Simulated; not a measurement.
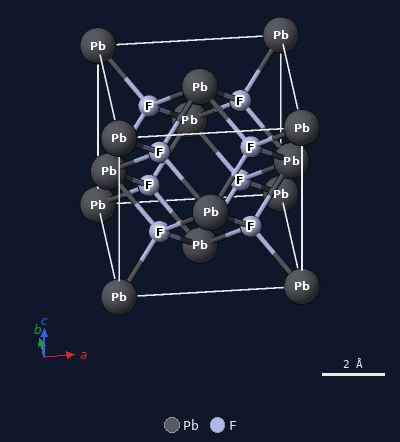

**Figure 1.** The input geometry (ball-and-stick view of the cell 4 times as large as that of the calculation, set on its symmetry axes, seen at an oblique angle). An atom can appear more than once, as a periodic image.

# Single-point calculation of PbF2

System: PbF2 (Fm-3m, 3 atoms in the cell).
Method: DFT r2SCAN, scalar-relativistic, plane waves, PAW, no spin polarisation.

The structure derives from an entry of the Crystallography Open Database.

## The input
```yaml
crystal:
  lattice:
    - [0.0, 2.96985, 2.96985]
    - [2.96985, 0.0, 2.96985]
    - [2.96985, 2.96985, 0.0]
  atoms:
    - { symbol: Pb, position: [0.0, 0.0, 0.0] }
    - { symbol: F, position: [0.25, 0.25, 0.25] }
    - { symbol: F, position: [0.75, 0.75, 0.75] }
basis:
  ecutwfc: 500
kpoints:
  mp_grid: { grid: [8, 8, 8] }
hamiltonian:
  xc: r2scan
scf:
  occupations: { method: gaussian, width: 0.05 }
output:
  forces: true
  stress: true
  eigenvalues: true
  write_density: true
  write_potential: true
  elf: true
  volumetric_format: npy
```

Run as:
```bash
dft run input.yaml --threads 1 --pin off --max-ram 2560MiB --backend cpu --events-out ev --progress --plain --runs-dir out
```

## Log
```
Engine: dft, aarch64-unknown-linux-gnu
Pseudopotentials: kind: paw
Pseudopotential: Pb, paw, valence charge 14, recommended cutoff 500 eV (meta_gga), Pb.paw
Pseudopotential: F, paw, valence charge 7, recommended cutoff 500 eV (meta_gga), F.paw
Functional definition: r2SCAN
  parameter k0 = 0.174
  parameter k1 = 0.065
  parameter a1 = 4.9479
  exchange = r2scan_x(k0 = k0, k1 = k1, a1 = a1)
  correlation = r2scan_c
Crystal: 3 atoms, lattice volume = 52.388 Å³
Basis set: ecut = 500 eV, 1363 PW (Γ), exchange–correlation on 128×128×128 points (64 copies of the dense FFT grid, shifted against one another)
Bands: 18, of which v1, the nominal top of the filled ones, is band 14 counted from 1 (13 counted from 0)
Symmetry: 48 space group operations
Space group: Fm-3m (ITA 225), of the structure as read, at distance tolerance 3.7e-5 Å
k-points: 29 of 512
Non-local potential: Pb, projectors of the file, l = 0: 2, l = 1: 2, l = 2: 2, l = 3: 2
Non-local potential: F, projectors of the file, l = 0: 2, l = 1: 2, l = 2: 1
PAW form: soft (Blöchl's): semilocal exchange-correlation on the pseudo side does not see the compensation charge
PAW frozen core: Pb, regenerated for the run's functional (the file was generated under x = pbe(κ = 0.804, μ = 0.2195149727645171), c = pbe(β = 0.06672455060314922))
PAW frozen core: F, regenerated for the run's functional (the file was generated under x = pbe(κ = 0.804, μ = 0.2195149727645171), c = pbe(β = 0.06672455060314922))
PAW one-centre angular grid: Pb, 590 points (default); XC on 160 Gauss nodes
PAW one-centre angular grid: F, 302 points (default); XC on 160 Gauss nodes
Initial density: superposition of atomic densities (neutral atoms: chi_scale 0, normalization atom), corrected by the library's trained network
Initial wavefunctions: pseudopotential atomic-orbital guess
Functional: x = r2scan, c = r2scan; τ floored in thin density (d = 2e-4 eV/Å³)
SCF iter   1: F=—  HF=-13542.208477 eV  |F-HF|=—  |Δ(HF+E_count)|=         —  Δρ=9.37e-3  dr2=4.19e-2  dr2_τ=5.59e-2  ethr=1.77e-3  ⟨swp⟩=5.8  Hψ=2619  notcnv=0
preconditioner: auto → none  [insulator: Δε(μ)=5.042 eV  Ē_g=18.142 eV  σ=0.050 eV  W_gap=1.00  n_scr=14 (ndim 8)  ℏωp=27.1 eV  f_vac=0.130  D(μ)=0.00/eV (n_scr^D=0)  ε∞_Penn≈3.2]
SCF iter   2: F=—  HF=-13542.238347 eV  |F-HF|=—  |Δ(HF+E_count)|=   2.99e-2  Δρ=5.65e-3  dr2=5.79e-3  dr2_τ=1.49e-3  ethr=1.50e-4  ⟨swp⟩=2.0  Hψ=1276  notcnv=0
SCF iter   3: F=—  HF=-13542.237144 eV  |F-HF|=—  |Δ(HF+E_count)|=   1.20e-3  Δρ=1.52e-3  dr2=8.93e-4  dr2_τ=1.02e-4  ethr=2.07e-5  ⟨swp⟩=2.0  Hψ=1021  notcnv=0
SCF iter   4: F=—  HF=-13542.236953 eV  |F-HF|=—  |Δ(HF+E_count)|=   1.91e-4  Δρ=5.54e-4  dr2=5.54e-5  dr2_τ=1.23e-5  ethr=3.19e-6  ⟨swp⟩=2.2  Hψ=629  notcnv=0
SCF iter   5: F=—  HF=-13542.236942 eV  |F-HF|=—  |Δ(HF+E_count)|=   1.06e-5  Δρ=9.06e-5  dr2=1.32e-6  dr2_τ=3.09e-7  ethr=1.98e-7  ⟨swp⟩=2.0  Hψ=668  notcnv=0
SCF iter   6: F=—  HF=-13542.236943 eV  |F-HF|=—  |Δ(HF+E_count)|=   7.42e-7  Δρ=1.87e-5  dr2=1.70e-7  dr2_τ=7.89e-9  ethr=3.57e-10  ⟨swp⟩=10.3  Hψ=3801  notcnv=0
SCF iter   7: F=-13542.236943 eV  HF=-13542.236943 eV  |F-HF|=2.52e-9  |Δ(HF+E_count)|=   1.43e-8  Δρ=2.89e-6  dr2=3.78e-9  dr2_τ=1.69e-10  ethr=3.57e-10  ⟨swp⟩=7.7  Hψ=2883  notcnv=0
SCF 1 converged in 7 iterations: F = -13542.236943 eV  dr2 = 3.78e-9
  greatest PAW one-centre occupation: 0.983 electrons in one spin orbital (limit 2), on the Pb atom at site 0 (counted from 0), in its partial waves of l = 2
SCF converged after 7 iterations
Free energy (F): -13542.236943 eV
Harris-Foulkes:  -13542.236943 eV  (|F-HF|=2.52e-9)
Internal energy: -13542.236943 eV  (E = F + TS)
E sigma→0 (E₀):  -13542.236943 eV
Fermi energy:    7.018875 eV
--- Per-component energies (eV) ---
  E_band       = -147.268078
  E_kinetic    = 700.922531
  E_local      = -2266.589710  (includes V_loc(G=0)·N_el)
  E_nonlocal   = 496.461646
  E_hartree    = 873.046434
  E_xc         = -368.470386
  E_vxc        = -379.140946  (∫ρ·V_xc dr)
  E_paw        = -10834.090330  (= ΣΔE_a)
  E_vpaw       = -472.536844  (= ΣTr[D̂ρ^β])
  E_aug_tail   = 0.001934  (compensation charges beyond the density's cutoff)
  E_vtau       = 27.522176  (kinetic-family band-sum trace: ∫τ·v_τ [+ j·A + Jᵃ·Aᵃ] dr)
  E_ewald      = -2144.421781
  E_core_change = 0.902719  (= ΣΔE_core)
  E_smearing   = -0.000000  (= −TS)
  E_closure    = 0.000000  (closes the sum)
  Σ components = -13542.236943   (vs F -13542.236943, Δ=0.00e0)
--- Forces (eV/Å), atoms counted from 1 ---
  atom   1  Pb    -0.00000000     0.00000000     0.00000000
  atom   2  F      0.00000000     0.00000000    -0.00000000
  atom   3  F      0.00000000     0.00000000     0.00000000
  max |Σ_I F_I| component: 9.25e-18 eV/Å
--- Stress (GPa, compression-positive) ---
       -0.705900       0.000000       0.000000
       -0.000000      -0.705900       0.000000
       -0.000000      -0.000000      -0.705900
  P = ⅓ Tr σ = -0.7059 GPa (-7.059 kbar)
--- Band table (eV; the first three rows and the last of 29) ---
  k-point 0: bands = ["-17.7948", "-17.2199", "-10.3499", "-10.3499", "-10.3499", "-10.3095", "-10.3095", "0.0332", "1.9311", "1.9311", "1.9311", "2.4373", "2.4373", "2.4373", "11.8506", "11.8506", "11.8506", "15.2297"]
  k-point 1: bands = ["-17.7672", "-17.2446", "-10.3441", "-10.3441", "-10.3203", "-10.3092", "-10.3092", "-0.2652", "1.8173", "1.9048", "1.9048", "2.4112", "2.4112", "2.8779", "11.2376", "11.9807", "11.9807", "16.2104"]
  k-point 2: bands = ["-17.6944", "-17.3093", "-10.3377", "-10.3377", "-10.3010", "-10.3010", "-10.2505", "-0.7945", "1.6496", "1.8428", "1.8428", "2.3479", "2.3479", "3.6389", "10.4476", "12.3011", "12.3011", "17.6038"]
  k-point 28: bands = ["-17.4865", "-17.4865", "-10.3294", "-10.3004", "-10.2660", "-10.2036", "-10.2036", "-1.8149", "0.7289", "1.7601", "1.7601", "2.7833", "2.9066", "4.5517", "11.1196", "11.1196", "12.4094", "15.0148"]
```

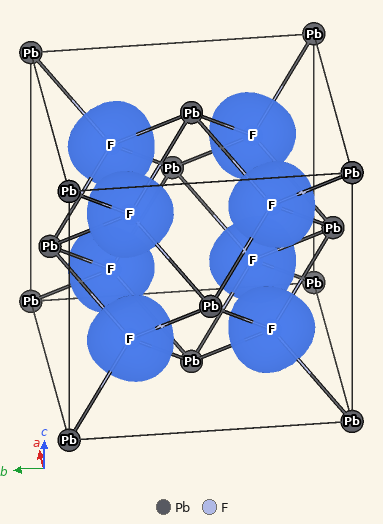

**Figure 2.** Isosurface of the electron localisation function at 0.6 (blue), seen at an oblique angle. Only the valence region is drawn (cores and ρ < 0.01 e/Å³ removed). Sticks mark near contacts. The outline is the cell set on symmetry axes. Values along some short contacts: Pb–F (2.57 Å): the ELF is about 0.10 at the midpoint (a largely ionic contact). The plotted fields are those of the smooth pseudo-waves, so they aren't physical inside the PAW spheres.

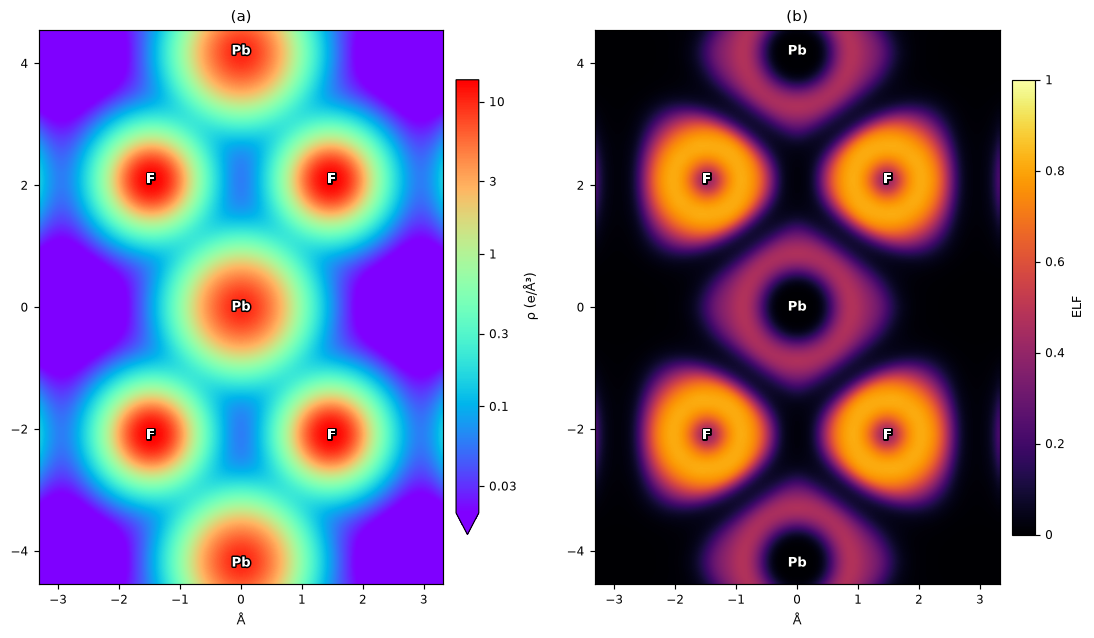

**Figure 3.** (a) valence electron density; (b) electron localisation function on the (101) plane of the conventional cell. Atoms in the plane: Pb and F. Pb–F (2.57 Å): ρ is about 0.24 e/Å³ halfway; the ELF is about 0.10 at the midpoint (a largely ionic contact). Away from the nuclei the density in this plane falls to 0.004 e/Å³ at its lowest.

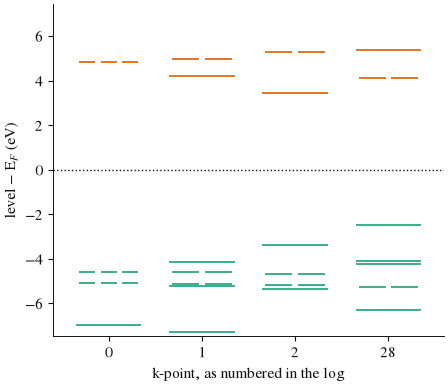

**Figure 4.** Kohn–Sham levels near the Fermi level (dotted) at the few k-points that the log prints; levels within 0.02 eV of each other stand side by side. Among these points the highest filled and lowest empty levels are 5.90 eV apart; the gap on the full mesh, 4.93 eV, has an edge at a point that isn't printed.

## Results in brief

- outcome: converged
- space group (tolerance 0.01 Å): Fm-3m (225)
- electrons treated: 28
- free energy: −13542.2369 eV
- Fermi energy: 7.019 eV
- gap on the k-point mesh: 4.93 eV
- pressure: −0.71 GPa
- largest force (length of the vector): under 0.001 eV/Å
- hardware: 1 thread of Arm Neoverse V1, 24 GiB of memory available, shared host
- wall time: 6.3 s
- peak memory: 0.45 GiB

Spin–orbit coupling is left out, which matters for Pb.
